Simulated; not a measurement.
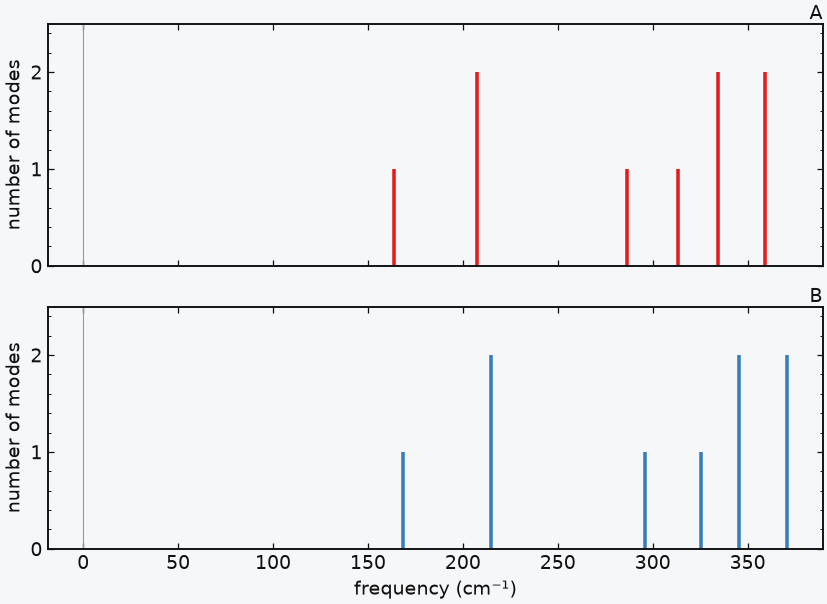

The figure compares two calculations of the zone-centre optical phonon frequencies (the three acoustic modes are left out). The first is for TaAl₃, space group I4/mmm (No. 139).

Cell as given: a = 5.042 Å, b = 5.042 Å, c = 5.042 Å, α = 135.36°, β = 135.36°, γ = 64.98°; 4 atoms.

How it was computed, with an electronic-structure code: harmonic phonon frequencies at the zone centre with atoms at rest in the given cell, without the long-range term of polar modes, the three translations left out, imaginary frequencies are negative; plane waves with PAW datasets, Γ-centred k mesh. Level: PBEsol, no spin polarisation.

| setting | value |
| --- | --- |
| wave cutoff | 420 eV |
| k mesh | 16×16×16 |
| occupations | Fermi–Dirac |
| smearing width | 0.15 eV |
| pressure | 0 GPa |
| phonon method | linear response |

In the second, the cell is compressed by 2.0 % in volume, to 15.29 Å³/atom.

Which of A and B is the second calculation, and what did the change do?

B. The highest mode rises from 359.4 to 370.9 cm⁻¹ (+3.2 %) and the lowest optical mode rises from 163.6 to 168.5 cm⁻¹ (+3.0 %). The shift of the highest mode amounts to a Grüneisen parameter of 1.56.

For both, limits of the calculation: metal sensitive to the k mesh.

Time and hardware: of two timed runs behind this (PBEsol phonon), the shorter took 7 min of wall time and the longer 7.4 min, on one thread of Arm Neoverse V1. Launch command: `dft run input.yaml --threads 1 --pin off --max-ram 3072MiB --backend cpu --events-out ev --progress --plain --runs-dir out`. The hosts were shared with other jobs. The program was a development build.
